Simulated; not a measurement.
A series of calculations on RbBr

## 1. Relaxation

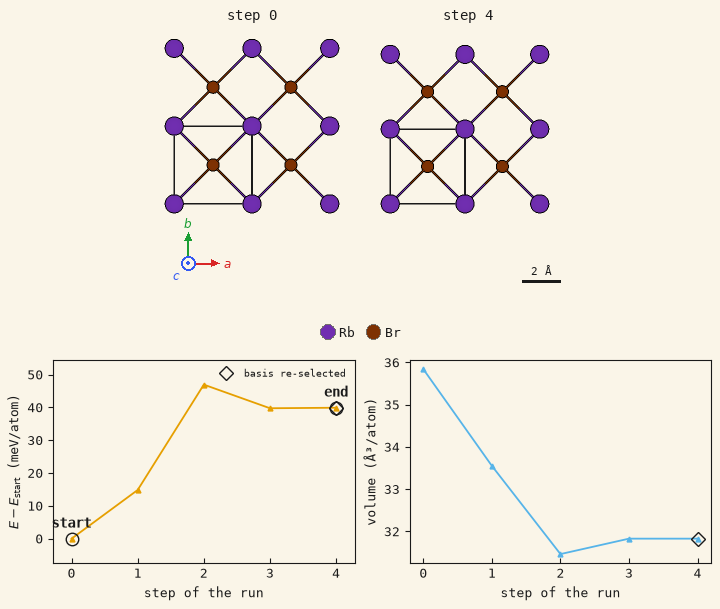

First and last geometry of a relaxation of a crystal of RbBr (set up in Pm-3m), with the history of the run. The picture is a ball-and-stick view of the cell of the calculation, repeated 2 × 2 × 1 with one cell outlined, seen along the c axis.

Case: relaxed at 3 GPa.

The calculation used an electronic-structure code, DFT PBE, scalar-relativistic, plane waves, PAW.

The input:
```yaml
crystal:
  lattice:
    - [4.1540015609, 0.0, 0.0]
    - [0.0, 4.1540015609, 0.0]
    - [0.0, 0.0, 4.1540015609]
  atoms:
    - { symbol: Rb, position: [0.0, 0.0, 0.0] }
    - { symbol: Br, position: [0.5, 0.5, 0.5] }
basis:
  ecutwfc: 420
kpoints:
  mp_grid: { grid: [6, 6, 6] }
hamiltonian:
  xc: pbe
scf:
  occupations: { method: gaussian, width: 0.02 }
output:
  forces: true
  stress: true
  eigenvalues: true
relax:
  adjacent_minimum: "off"
  f_tol: 0.008
  max_steps: 50
  cell: { stress_tol: 0.08, p_target: 3.0 }
```

Run as
```bash
dft run input.yaml --threads 1 --pin off --max-ram 1331MiB --backend cpu --events-out ev --progress --plain --runs-dir out
```

Q: Read the history and describe the run.

A: It converged. After 3 accepted moves (4 points after the start) the energy has risen by 39.9 meV per atom. With the target pressure of 3 GPa, the enthalpy E + pV changes by −35.2 meV per atom. All forces vanish by symmetry, so only the cell relaxes. The pressure goes from 0.46 to 3.00 GPa. At 1 point the geometry stayed and the basis and grid were re-selected for the new cell (energy shift of 0.2 meV per atom at most each time). The atoms keep their places relative to the cell (all moves are under 0.005 Å). Cell: a = b = c 4.154 → 3.993 Å (−3.9 %). Volume −11.2 %. Near-neighbour distances that change, for instance: Rb1–Br2 3.597 → 3.458 Å. The space group stays Pm-3m (No. 221).

## 2. Relaxation

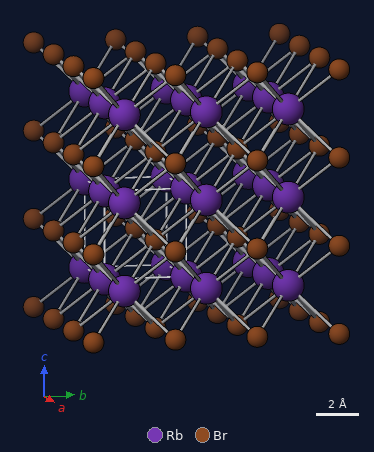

A crystal of RbBr (set up in P4/mmm), before the relaxation. A ball-and-stick model of the cell of the calculation, repeated 2 × 2 × 2 with one cell outlined, seen slightly off an axis.

Case: uniaxial strain along c of +4.5 %; a, b and atoms relaxed.

Level of theory: DFT r2SCAN, scalar-relativistic, plane waves, PAW.

The input:
```yaml
crystal:
  lattice:
    - [4.0796589304, 0.0, 0.0]
    - [0.0, 4.0796589304, 0.0]
    - [0.0, 0.0, 4.3117507785]
  atoms:
    - { symbol: Rb, position: [0.0, 0.0, 0.0] }
    - { symbol: Br, position: [0.5, 0.5, 0.5] }
basis:
  ecutwfc: 500
kpoints:
  mp_grid: { grid: [6, 6, 6] }
hamiltonian:
  xc: r2scan
scf:
  occupations: { method: gaussian, width: 0.02 }
output:
  forces: true
  stress: true
  eigenvalues: true
relax:
  adjacent_minimum: "off"
  f_tol: 0.008
  max_steps: 40
  cell: { stress_tol: 0.015, fix: [c, angles] }
```

Launched with:
```bash
dft run input.yaml --threads 1 --pin off --max-ram 1331MiB --backend cpu --events-out ev --progress --plain --runs-dir out
```

Question: Where does the relaxation end?

Answer: After 2 accepted moves (3 points after the start) the energy has fallen by 0.6 meV per cell of the calculation. All forces vanish by symmetry, so only the cell relaxes. Pressure: −0.33 GPa at the start and −0.49 GPa at the end. The SCF was repeated once at an unchanged geometry on a basis and grid sized afresh for the cell, which shifted the energy by 0.1 meV per cell of the calculation at most. The atoms keep their places relative to the cell (all moves are under 0.005 Å). The volume changes by +1.1 %, with a = b 4.080 → 4.102 Å (+0.5 %), c unchanged at 4.312 Å. Among the contacts that change: Rb1–Br2 3.601 → 3.614 Å.

Step by step:

```
step  E − E(0), meV/atom  pressure, GPa  volume, Å³/atom                      note
   0                0.00          -0.33           35.882                          
   1               -0.16          -0.40           36.042                          
   2               -0.22          -0.49           36.272                          
   3               -0.28          -0.49           36.272  same geometry, new basis
```

## 3. A change

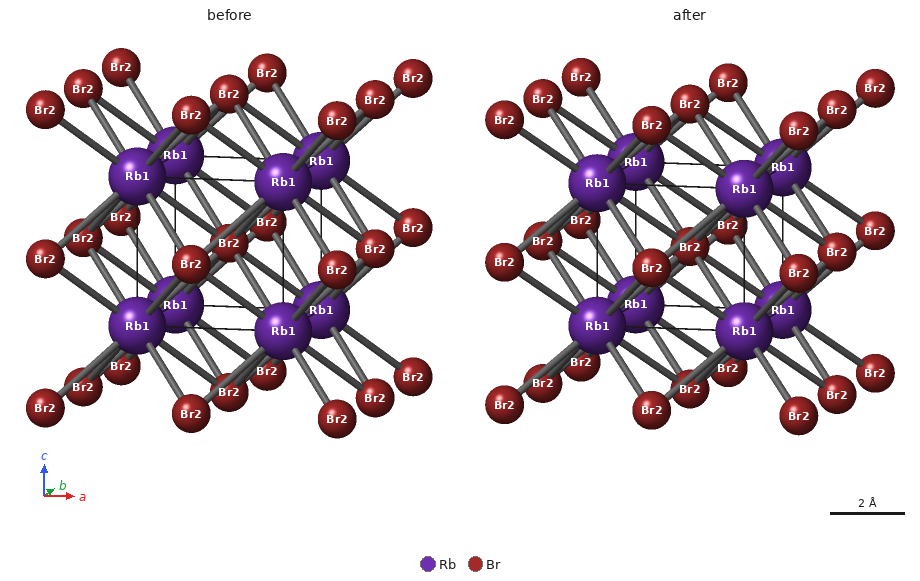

Left: solid RbBr (set up in Pm-3m). Right: the same structure after one change, at the same scale. Style: ball-and-stick. Shown: the cell of the calculation, slightly off an axis.

Computed with DFT r2SCAN, scalar-relativistic, plane waves, PAW. Settings: plane-wave cutoff 500 eV; k-point mesh 6 × 6 × 6; occupations gaussian; smearing width 0.02 eV; no spin polarisation.

**What was changed?**

Uniaxial strain along c, −4.5 %, is applied. The a and b axes and the atoms are relaxed.

**How do the computed properties respond?**

The drawn cell changes as follows: a = b 4.126 → 4.160 Å (+0.8 %), c 4.126 → 3.940 Å (−4.5 %); the volume changes by −2.9 %. The atoms keep their places relative to the cell (all moves are under 0.005 Å). Among the bonded contacts that change: Br–Rb 3.573 → 3.540 Å. The space group (tolerance 0.01 Å) goes from Pm-3m (No. 221) to P4/mmm (No. 123). Energy change: +8.6 meV per atom. Pressure: 0.0 GPa before, 0.6 GPa after. The principal stresses (compression positive) are 1.8 GPa along c and none across it.

## 4. Series

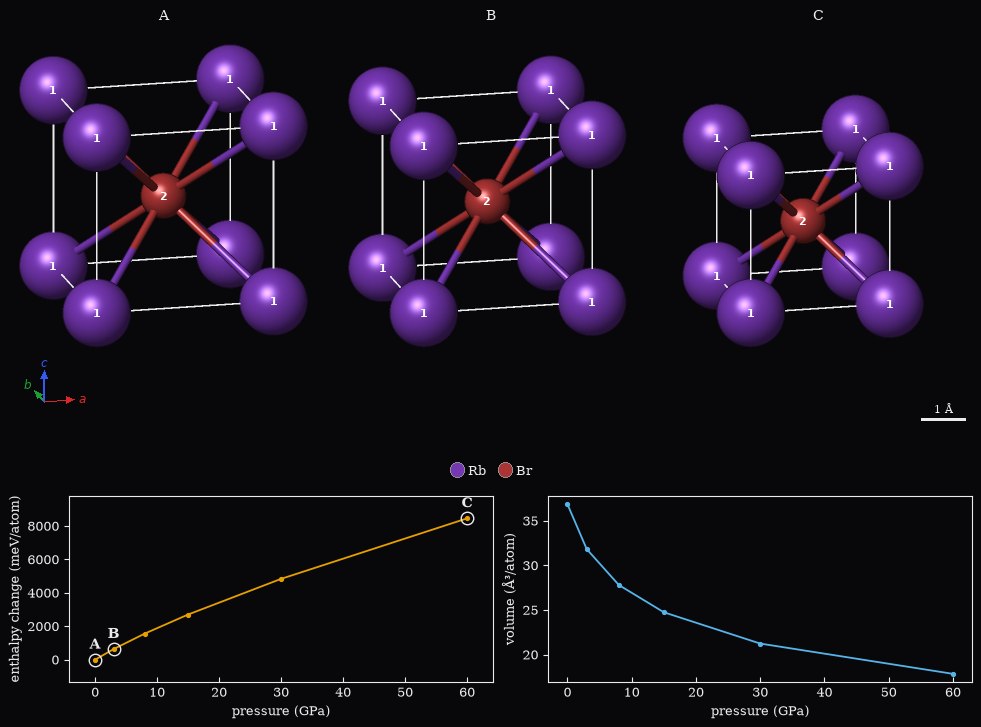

Members of a series of calculations on a crystal of RbBr (set up in Pm-3m), marked on the first curve. The picture is a ball-and-stick view of the cell of the calculation, seen slightly off an axis.

Computed with DFT PBE, scalar-relativistic, plane waves, PAW. (plane-wave cutoff 420 eV; occupations gaussian; smearing width 0.02 eV; no spin polarisation) The k-mesh is chosen for each cell (6×6×6, 8×8×8).

> How does the crystal respond to pressure?

The structure is relaxed at several pressures. A (pressure 0.0 GPa): enthalpy change 0.0 meV/atom, volume 36.86 Å³ per atom. B (pressure 3.0 GPa): enthalpy change 637 meV/atom, volume 31.83 Å³ per atom. C (pressure 60.0 GPa): enthalpy change 8458 meV/atom, volume 17.85 Å³ per atom. The rest compares A with C. The drawn cell changes as follows: a = b = c 4.193 → 3.293 Å (−21.5 %); the volume changes by −51.6 %. Some distances before and after: Br–Rb 3.631 → 2.851 Å.

Cost: 9 of the runs behind this (inputs of 2 atoms) took 2.3 to 25 s of wall time each (median 5.8 s), on one thread of Arm Neoverse V2 (where recorded). Of these: r2SCAN single point, 2.3 s; PBE cell relaxation, 4.8 s; r2SCAN cell relaxation (2 runs), 24 to 25 s each. This isn't a like-for-like benchmark. Some hosts were shared, and the program was a development build.
